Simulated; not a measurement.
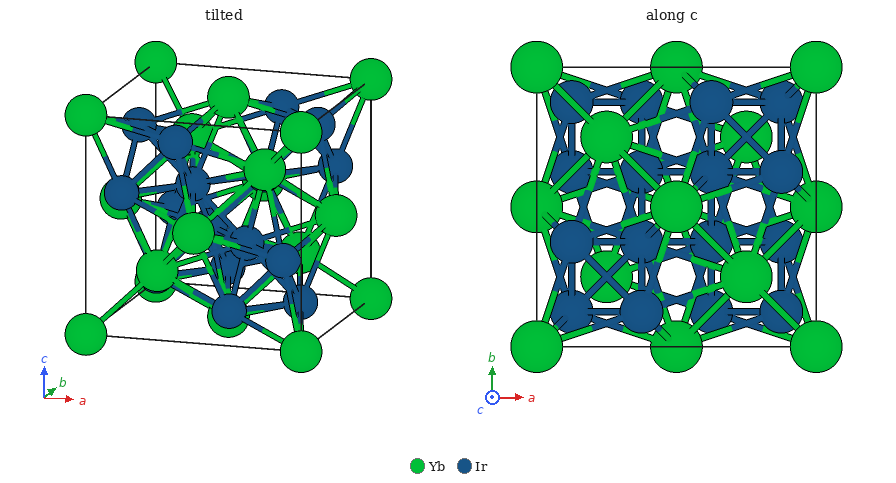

This ball-and-stick model is shown slightly off an axis and along the c axis. Lines trace the edges of the conventional unit cell. Cell: a = 7.487 Å, b = 7.487 Å, c = 7.487 Å, α = 90.00°, β = 90.00°, γ = 90.00°.

- The material is YbIr2.
- The lattice is face-centred cubic and the space group Fd-3m (No. 227).
- Its structure type: cubic Laves phase (C15, MgCu₂ type).
- Counting shared atoms by their share gives 8 Yb, 16 Ir, or 24 atoms.
- Around each Yb lie twelve Ir and four Yb (about 3.1 Å to Ir, 3.2 Å to Yb). Ir is coordinated by six Yb and six Ir (about 3.1 Å to Yb, 2.6 Å to Ir).
- The bonds build a three-dimensional framework.

This is a structure as deposited in the Crystallography Open Database, scaled to 100.7 % of the listed volume, not relaxed. The program was used for an electronic-structure calculation on it.

At this level of theory the cell isn't at rest (compressed, at 6 GPa), so its distances can differ from those at equilibrium, the more so the softer the solid.

The run behind this (12 atoms in its input) took 1.8 min of wall time on 2 threads (processor not recorded). The program was a development build.
